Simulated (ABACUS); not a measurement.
# Single-point calculation at one volume of an equation of state, with input and output: C (part 2 of 2)

The same run, continued: C (Fd-3m, 2 atoms in the cell); Kohn-Sham DFT of a periodic cell, r2SCAN, SG15 ONCV 1.2 PBE, no spin polarisation (ABACUS 3.10.1); cutoff 1292.54 eV, 8×8×8 k-mesh, fermi-dirac of 0.05 eV. The structure derives from an entry of the Crystallography Open Database. It belongs to a series of runs on one base structure; here: volume scaled by 1.06.

Geometry of the input (Å; fractional positions):
```
2.5715  0.0000  0.0000
1.2858  2.2270  0.0000
1.2858  0.7423  2.0996
C  0.7500  0.7500  0.7500
C  0.5000  0.5000  0.5000
```

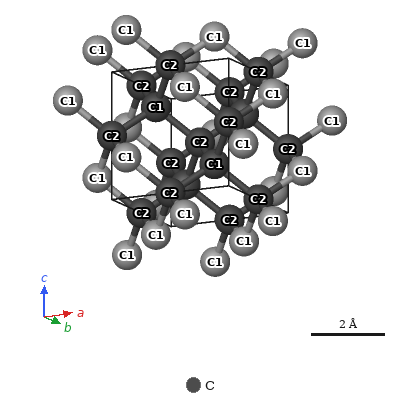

Figure 1. The structure (ball-and-stick view of the cell 4 times as large as that of the calculation, set on its symmetry axes, seen at an oblique angle; neighbours outside the cell are drawn fainter; atoms are numbered from 1 in the order of the input). An atom can appear more than once, as a periodic image.

### What the program printed, continued
```
[... K-POINTS CARTESIAN COORDINATES: 8 rows ...]

[... K-POINTS DIRECT COORDINATES: 8 rows ...]

 SETUP PLANE WAVES FOR WAVE FUNCTIONS
     energy cutoff for wavefunc (unit:Ry) = 95
              fft grid for wave functions = [ 32, 32, 32 ]
                    number of plane waves = 1639
                         number of sticks = 187

 PARALLEL PW FOR WAVE FUNCTIONS
     PROC   COLUMNS(POT)             PW
        1            187           1639
 --------------- sum -------------------
        1            187           1639

 SETUP NONLOCAL PSEUDOPOTENTIALS IN PLANE WAVE BASIS
 C non-local projectors:
 projector 1 L=0
 projector 2 L=0
 projector 3 L=1
 projector 4 L=1
      TOTAL NUMBER OF NONLOCAL PROJECTORS = 16

 Init Non-Local PseudoPotential table :
 Init Non-Local-Pseudopotential done.

                                     npwx = 1287

 -------------------------------------------
 SELF-CONSISTENT
 -------------------------------------------
                                 init_chg = atomic

 PW ALGORITHM --------------- ION=   1  ELEC=   1--------------------------------

 Density error is 0.0906487252201
                          Error Threshold = 0.01
----------------------------------------------------------
     Energy           Rydberg                 eV
----------------------------------------------------------
 E_KohnSham     -22.7267359472       -309.2131058231
 E_Harris       -22.1435800478       -301.2788627699
 E_Fermi        1.0143556033         13.8010160035
----------------------------------------------------------

 PW ALGORITHM --------------- ION=   1  ELEC=   2--------------------------------

 Density error is 0.00607341090409
                          Error Threshold = 0.00113310906525
----------------------------------------------------------
     Energy           Rydberg                 eV
----------------------------------------------------------
 E_KohnSham     -22.7430682822       -309.4353186410
 E_Harris       -22.6142649364       -307.6828592162
 E_Fermi        1.0591710406         14.4107613087
----------------------------------------------------------

 PW ALGORITHM --------------- ION=   1  ELEC=   3--------------------------------

 Density error is 3.99669796433e-05
                          Error Threshold = 7.59176363012e-05
----------------------------------------------------------
     Energy           Rydberg                 eV
----------------------------------------------------------
 E_KohnSham     -22.7435875053       -309.4423830334
 E_Harris       -22.7430531896       -309.4351132954
 E_Fermi        1.0809172141         14.7066331775
----------------------------------------------------------

 PW ALGORITHM --------------- ION=   1  ELEC=   4--------------------------------

 Density error is 1.64724797495e-06
                          Error Threshold = 4.99587245541e-07
----------------------------------------------------------
     Energy           Rydberg                 eV
----------------------------------------------------------
 E_KohnSham     -22.7436050133       -309.4426212418
 E_Harris       -22.7457326990       -309.4715698916
 E_Fermi        1.0818230754         14.7189580527
----------------------------------------------------------

 PW ALGORITHM --------------- ION=   1  ELEC=   5--------------------------------

 Density error is 1.56350551772e-08
                          Error Threshold = 2.05905996868e-08
----------------------------------------------------------
     Energy           Rydberg                 eV
----------------------------------------------------------
 E_KohnSham     -22.7436051935       -309.4426236933
 E_Harris       -22.7433433415       -309.4390610146
 E_Fermi        1.0814545947         14.7139446165
----------------------------------------------------------

 PW ALGORITHM --------------- ION=   1  ELEC=   6--------------------------------

 Density error is 1.59229094591e-09
                          Error Threshold = 1.95438189715e-10
----------------------------------------------------------
     Energy           Rydberg                 eV
----------------------------------------------------------
 E_KohnSham     -22.7436051998       -309.4426237798
 E_KS(sigma->0) -22.7436051998       -309.4426237798
 E_Harris       -22.7436641752       -309.4434261807
 E_band         1.8295826933         24.8927495907
 E_one_elec     7.3324959595         99.7637256118
 E_Hartree      1.9926538467         27.1114464564
 E_xc           -6.9860099035        -95.0495409718
 E_Ewald        -25.0827451025       -341.2682548762
 E_entropy(-TS) -0.0000000000        -0.0000000000
 E_descf        0.0000000000         0.0000000000
 E_exx          0.0000000000         0.0000000000
 E_Fermi        1.0814958565         14.7145060112
----------------------------------------------------------

 charge density convergence is achieved
 final etot is -309.44262378 eV
 EFERMI = 14.714506011 eV

 STATE ENERGY(eV) AND OCCUPATIONS    NSPIN == 1
 1/8 kpoint (Cartesian) = 0.0000 0.0000 0.0000 (1243 pws)
       1       -9.70035     0.00390625
       2        12.3338     0.00390625
       3        12.3338     0.00390625
       4        12.3338     0.00390625
       5        18.0131    8.72761e-32
       6        18.0131    8.72761e-32
       7        18.0131    8.72761e-32
       8        24.3927    3.37148e-87

 2/8 kpoint (Cartesian) = 0.048609 0.028065 0.019845 (1279 pws)
       1       -9.26658      0.0312500
       2        9.82883      0.0312500
       3        11.6772      0.0312500
       4        11.6772      0.0312500
       5        18.8775    2.16660e-38
       6        18.8775    2.16660e-38
       7        19.2003    3.40202e-41
       8        25.0140        0.00000

 3/8 kpoint (Cartesian) = 0.097218 0.056129 0.039689 (1278 pws)
       1       -7.98197      0.0312500
       2        5.54843      0.0312500
       3        10.5725      0.0312500
       4        10.5725      0.0312500
       5        20.1066    4.57212e-49
       6        20.2441    2.91957e-50
       7        20.2441    2.91957e-50
       8        26.6107        0.00000

 4/8 kpoint (Cartesian) = 0.14583 0.084194 0.059534 (1272 pws)
       1       -5.93757      0.0312500
       2        1.42925      0.0312500
       3        9.77972      0.0312500
       4        9.77972      0.0312500
       5        20.3625    2.73386e-51
       6        20.8805    8.65719e-56
       7        20.8805    8.65719e-56
       8        28.0298        0.00000

 5/8 kpoint (Cartesian) = 0.19444 0.11226 0.079378 (1260 pws)
       1       -4.10542      0.0156250
       2       -1.12730      0.0156250
       3        9.50317      0.0156250
       4        9.50317      0.0156250
       5        20.4142    4.85931e-52
       6        20.9730    6.81527e-57
       7        20.9730    6.81527e-57
       8        28.4551        0.00000

 6/8 kpoint (Cartesian) = 0.048609 0.028065 -0.039689 (1287 pws)
       1       -9.12201      0.0234375
       2        10.6076      0.0234375
       3        10.6076      0.0234375
       4        10.8448      0.0234375
       5        17.5660    4.00093e-27
       6        20.2439    2.19822e-50
       7        20.2439    2.19822e-50
       8        24.7463        0.00000

[... levels at 2 further k points ...]

------------------------------------------------------------------------------------------
 TOTAL-FORCE (eV/Angstrom)
------------------------------------------------------------------------------------------
                        C1         0.0000000000         0.0000000000         0.0000000000
                        C2         0.0000000000         0.0000000000         0.0000000000
------------------------------------------------------------------------------------------

----------------------------------------------------------------
 TOTAL-STRESS (KBAR)
----------------------------------------------------------------
      -249.2817392042         0.0000000000         0.0000000000
        -0.0000000000      -249.2817392123        -0.0000000000
         0.0000000000         0.0000000000      -249.2817392055
----------------------------------------------------------------
 TOTAL-PRESSURE: -249.281739 KBAR

 --------------------------------------------
 !FINAL_ETOT_IS -309.4426237798478496 eV
 --------------------------------------------
```

### Standard output
```
ABACUS v3.10.1

               Atomic-orbital Based Ab-initio Computation at UStc

 dft_functional readin is: MGGA_X_R2SCAN+MGGA_C_R2SCAN
 dft_functional in pseudopot file is: PBE
 Please make sure this is what you need
 UNIFORM GRID DIM        : 32 * 32 * 32
 UNIFORM GRID DIM(BIG)   : 32 * 32 * 32
func,idMGGA_X_R2SCAN 497
func,idMGGA_C_R2SCAN 498
 ---------------------------------------------------------
 Self-consistent calculations for electrons
 ---------------------------------------------------------
 SPIN    KPOINTS         PROCESSORS  THREADS
 1       29              4           4
 ---------------------------------------------------------
 Use plane wave basis
 ---------------------------------------------------------
 ELEMENT NATOM       XC
 C       2
 ---------------------------------------------------------
 Initial plane wave basis and FFT box
 ---------------------------------------------------------
 -------------------------------------------
 SELF-CONSISTENT :
 -------------------------------------------
 START CHARGE      : atomic
 ITER       ETOT/eV          EDIFF/eV         DRHO         DKIN
 DA1     -3.09213106e+02   0.00000000e+00   9.0649e-02   2.2343e-01
 DA2     -3.09435319e+02  -2.22212818e-01   6.0734e-03   1.4433e-02
 DA3     -3.09442383e+02  -7.06439236e-03   3.9967e-05   3.1097e-03
 DA4     -3.09442621e+02  -2.38208473e-04   1.6472e-06   3.4462e-04
 DA5     -3.09442624e+02  -2.45150027e-06   1.5635e-08   1.0154e-04
 DA6     -3.09442624e+02  -8.65024708e-08   1.5923e-09   9.4579e-05
----------------------------------------------------------------
 TOTAL-STRESS (KBAR)
----------------------------------------------------------------
      -249.2817392042         0.0000000000         0.0000000000
        -0.0000000000      -249.2817392123        -0.0000000000
         0.0000000000         0.0000000000      -249.2817392055
----------------------------------------------------------------
 TOTAL-PRESSURE: -249.281739 KBAR
```

### Summary

| quantity | value |
| --- | --- |
| outcome | converged |
| space group (tolerance 0.01 Å) | Fd-3m (227) |
| electrons treated | 8 |
| free energy | −309.4426 eV |
| Fermi energy | 14.715 eV |
| gap on the k-point mesh | 4.12 eV |
| pressure | −24.93 GPa |
| largest force (length of the vector) | under 0.001 eV/Å |

### Remarks

The cell is under a tension of 25 GPa at this level, so it is not at its volume of zero pressure.

Hardware used: 4 MPI ranks of AMD EPYC 9R45 (Zen 5). The host was shared with other jobs.
